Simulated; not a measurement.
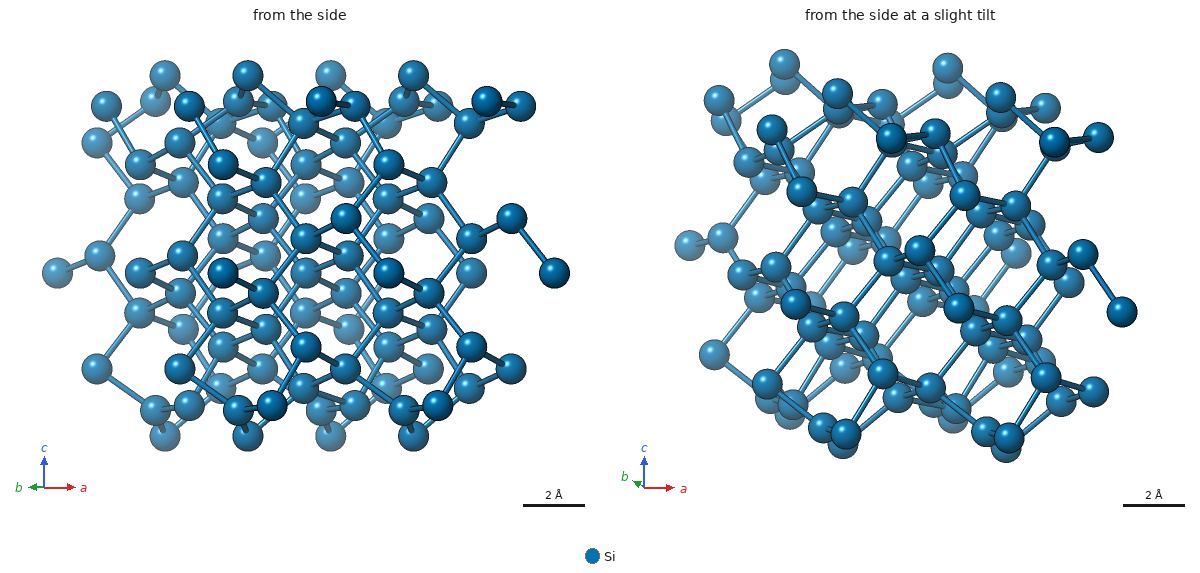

A ball-and-stick picture of a periodic slab, seen from the side and from the side at a slight tilt. The surface normal points up in side views; the vacuum is left out. 2×2 cells are drawn in the plane, with atoms at the edges repeated.

The cell holds 21 Si. The slab was cut from bulk Si (Fd-3m).

Q: How thick is it?

A: About 12 Å from the lowest to the highest atom.

Q: Give the Miller indices of the face.

A: (2 1 0).

The calculation: DFT PBEsol, scalar-relativistic, plane waves, PAW, with a kinetic-energy cutoff of 420 eV, Brillouin-zone sampling on a 7×6×1 mesh, Gaussian smearing of 0.05 eV, no spin polarisation.

Q: How large is the work function at the top and at the bottom?

A: 4.82 eV on both faces.

It goes back to a structure based on an entry of the Crystallography Open Database, from which, or from its relaxed cell, a slab was cut. The atoms were relaxed in a fixed cell with DFT PBEsol, scalar-relativistic, plane waves, PAW.

Run time: the PBEsol relaxation behind this (21 atoms in its input) needed 15 min (wall time) on 2 threads of Arm Neoverse V2, with a peak memory of 1.8 GiB. The host was shared with other jobs. The program was a development build.
